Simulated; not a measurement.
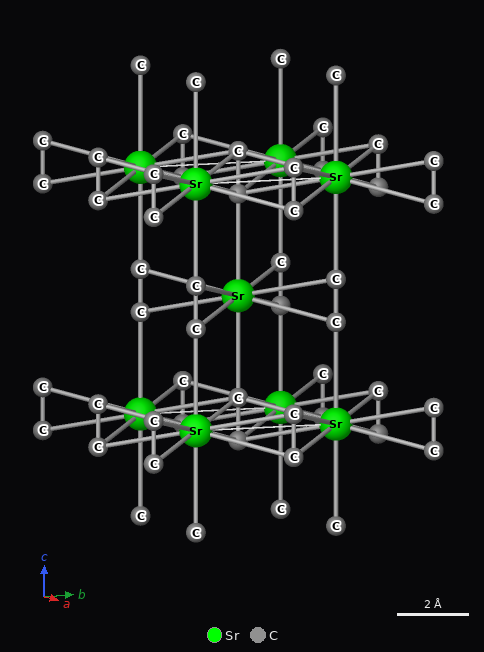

Reference structure: a symmetric starting cell of SrC2 (made from another compound by putting Sr in place of Ba). The picture is a ball-and-stick view of the conventional cell (2 times the calculation's cell), seen slightly off an axis. Lengths and directions refer to the drawn axes.

Computed with DFT PBEsol, scalar-relativistic, plane waves, PAW. Set-up: plane-wave cutoff 420 eV; k-point mesh 10 × 10 × 10; occupations gaussian; smearing width 0.02 eV; no spin polarisation.

Change: The cell is strained by +5.3 % along c and +3.8 % across it (volume +13.6 %) and the C atoms are displaced by 0.07 Å relative to the cell: C3 0.07 Å along −c. No relaxation follows. The starting cell wasn't computed here and needn't be at equilibrium, so pressure and forces aren't due to the change alone.

The input:
```yaml
crystal:
  lattice:
    - [-2.2131705607, 2.2131705607, 3.7031438192]
    - [2.2131705607, -2.2131705607, 3.7031438192]
    - [2.2131705607, 2.2131705607, -3.7031438192]
  atoms:
    - { symbol: Sr, position: [0.0, 0.0, 0.0] }
    - { symbol: C, position: [0.5971173457, 0.5971173457, 0.0] }
    - { symbol: C, position: [0.4028826543, 0.4028826543, 0.0] }
basis:
  ecutwfc: 420
kpoints:
  mp_grid: { grid: [10, 10, 10] }
hamiltonian:
  xc: pbesol
scf:
  occupations: { method: gaussian, width: 0.02 }
output:
  forces: true
  stress: true
  eigenvalues: true
```

Command:
```bash
dft run input.yaml --threads 1 --pin off --max-ram 1331MiB --backend cpu --events-out ev --progress --plain --runs-dir out
```

Q: Predict the response.

A: The pressure is −15.3 GPa (not all of it need come from the change, since the unchanged cell can be under pressure at this level too). The principal stresses (compression positive) are −32.7 GPa along c and −6.6 GPa across it. The largest forces, 7.4 eV/Å, act on C2 and C3; on C2 it points along −c. The forces point straight back along the displacements (cosine −1.00). Some distances before and after: C–C 1.224 → 1.439 Å, C–Sr 3.076 → 3.211 Å, C–Sr 2.904 → 2.984 Å. The space group stays I4/mmm (No. 139).

Drawn alike, the variant:

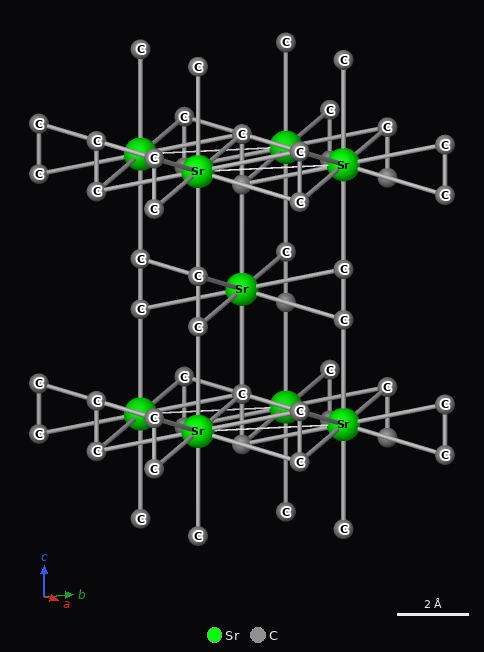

The PBEsol single point behind this (3 atoms in its input) took 2.8 s of wall time on one thread (processor not recorded). The program was a development build.
